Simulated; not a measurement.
SnS2: space group P-3m1 (No. 164), a = 3.661 Å, b = 3.661 Å, c = 5.962 Å, α = 90.00°, β = 90.00°, γ = 120.00°. Source: a calculation's input that goes back to an entry of the Crystallography Open Database (an earlier step may have relaxed or displaced it). Forms under 0.4 % of the area are left out.

Q: What shape follows from the Bravais–Friedel–Donnay–Harker rule?

A: The forms computed, by share of the surface:

```tsv
form	faces	d (Å)	share of area (%)
{100}	6	3.170	51.5
{001}	2	5.962	48.5
```

Widths along a, b and c stand as 1.00 : 1.00 : 0.46.

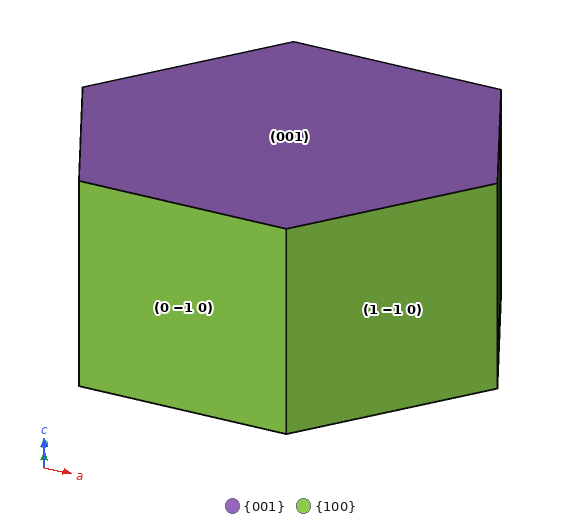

The computed shape, faces indexed. The rule is geometric and ignores bonding and growth conditions.

Run time: a run of the calculation behind this (3 atoms in its input) took 69 s on one NVIDIA H100 GPU, with 2 threads of AMD EPYC 7R13 (Zen 3). The host was shared, so the time is rough. The program was a development build.
